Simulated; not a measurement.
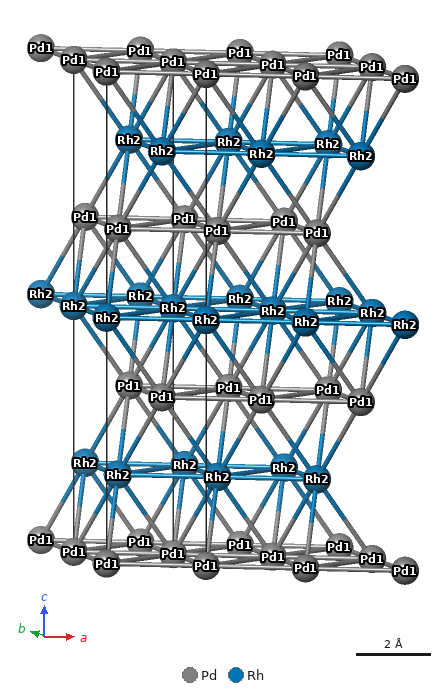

Reference structure: a symmetric starting cell of PdRh. The picture is a ball-and-stick view of the conventional cell (3 times the calculation's cell), repeated 3 × 2 × 1 with one cell outlined, seen slightly off an axis. Lengths and directions refer to the drawn axes.

Theory: DFT PBE, scalar-relativistic, plane waves, PAW. (plane-wave cutoff 420 eV; k-point mesh 18 × 18 × 18; occupations gaussian; smearing width 0.1 eV; no spin polarisation)

Change: The cell is strained by −0.2 % along c and −3.2 % across it (volume −6.5 %), the atoms keeping their fractional coordinates. No relaxation follows. The starting cell wasn't computed here and needn't be at equilibrium, so pressure and forces aren't due to the change alone.

The input:
```yaml
crystal:
  lattice:
    - [1.335011133, 0.770769037, 4.4860307965]
    - [-1.335011133, 0.770769037, 4.4860307965]
    - [0.0, -1.5415380741, 4.4860307965]
  atoms:
    - { symbol: Pd, position: [0.0, 0.0, 0.0] }
    - { symbol: Rh, position: [0.5, 0.5, 0.5] }
basis:
  ecutwfc: 420
kpoints:
  mp_grid: { grid: [18, 18, 18] }
hamiltonian:
  xc: pbe
scf:
  occupations: { method: gaussian, width: 0.1 }
output:
  forces: true
  stress: true
  eigenvalues: true
```

Command:
```bash
dft run input.yaml --threads 1 --pin off --max-ram 1331MiB --backend cpu --events-out ev --progress --plain --runs-dir out
```

Q: Predict the response.

A: Near-neighbour distances before and after: Rh–Rh 2.758 → 2.670 Å, Pd–Pd 2.758 → 2.670 Å, Pd–Rh 2.755 → 2.722 Å. The space group stays R-3m (No. 166). The pressure is 14.1 GPa (not all of it need come from the change, since the unchanged cell can be under pressure at this level too). The principal stresses (compression positive) are 7.6 GPa along c and 17.4 GPa across it. All forces vanish by symmetry.

The changed structure in the same view:

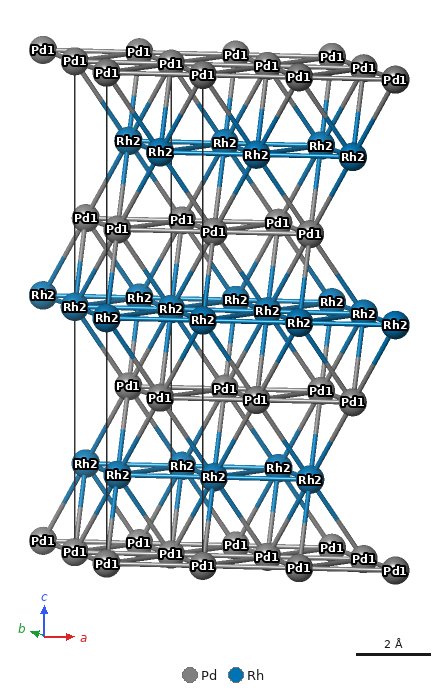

The PBE single point behind this (2 atoms in its input) took 15 s of wall time on one thread (processor not recorded). The program was a development build.
